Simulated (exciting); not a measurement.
The calculation's input:

```
<input>
  <title>Si2W</title>
  <structure speciespath="./" tshift="false">
    <crystal scale="1">
      <basevect>-3.036600909661 3.036600909661 7.398183291604</basevect>
      <basevect>3.036600909661 -3.036600909661 7.398183291604</basevect>
      <basevect>3.036600909661 3.036600909661 -7.398183291604</basevect>
    </crystal>
    <species speciesfile="W.xml" rmt="2.3">
      <atom coord="0.000000000000 0.000000000000 0.000000000000"/>
    </species>
    <species speciesfile="Si.xml" rmt="2">
      <atom coord="0.665300000000 0.665300000000 0.000000000000"/>
      <atom coord="0.334700000000 0.334700000000 0.000000000000"/>
    </species>
  </structure>
  <groundstate do="fromscratch" ngridk="12 12 12" rgkmax="7.8" gmaxvr="14" lmaxapw="10" lmaxmat="10" lmaxvr="8" xctype="GGA_PBE_SOL" stype="Fermi Dirac" swidth="0.00183747" nempty="16" ValenceRelativity="iora*" epsengy="1e-05" epspot="1e-05" maxscl="60" tforce="true" outputlevel="normal"/>
  <properties>
    <chargedensityplot>
      <plot3d>
        <box grid="23 23 23">
          <origin coord="0 0 0"/>
          <point coord="1 0 0"/>
          <point coord="0 1 0"/>
          <point coord="0 0 1"/>
        </box>
      </plot3d>
    </chargedensityplot>
    <elfplot>
      <plot3d>
        <box grid="23 23 23">
          <origin coord="0 0 0"/>
          <point coord="1 0 0"/>
          <point coord="0 1 0"/>
          <point coord="0 0 1"/>
        </box>
      </plot3d>
    </elfplot>
    <exccplot>
      <plot3d>
        <box grid="23 23 23">
          <origin coord="0 0 0"/>
          <point coord="1 0 0"/>
          <point coord="0 1 0"/>
          <point coord="0 0 1"/>
        </box>
      </plot3d>
    </exccplot>
  </properties>
</input>
```

Command:

```sh
OMP_NUM_THREADS=1 exciting_smp
```

Below, planes, directions and counts refer to the conventional cell (a = 3.21 Å, b = 3.21 Å, c = 7.83 Å, α = 90.00°, β = 90.00°, γ = 90.00°).

Space group I4/mmm.

Method: Kohn-Sham DFT of a periodic cell, PBEsol, all-electron LAPW+lo, shipped species files (exciting).

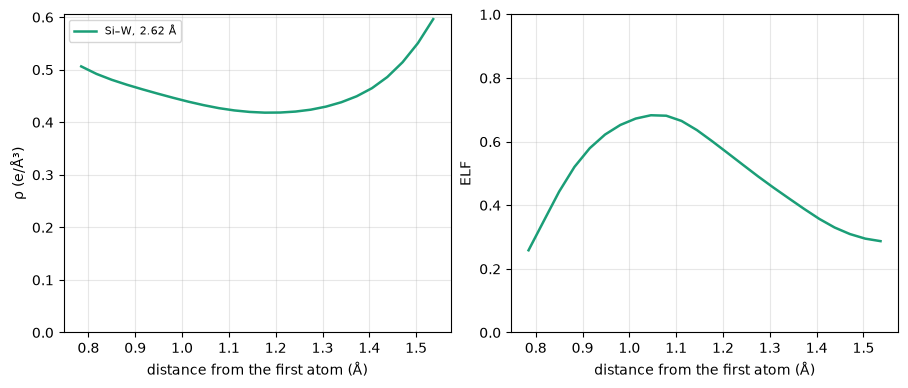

Si2W. Electron density and ELF along straight lines between neighbouring atoms. The curves leave out the atomic cores.

What can be read from the curves?

Answer. Si–W (2.62 Å): ρ at the midpoint is about 0.43 e/Å³; the ELF peaks at about 0.70 in the valence shell of Si, 1.0 Å from its nucleus, and is about 0.45 at the midpoint.

The PBEsol single point behind this (3 atoms in its input) took 9.8 min of wall time on one thread of Arm Neoverse V1. The host was shared, so the time is rough.
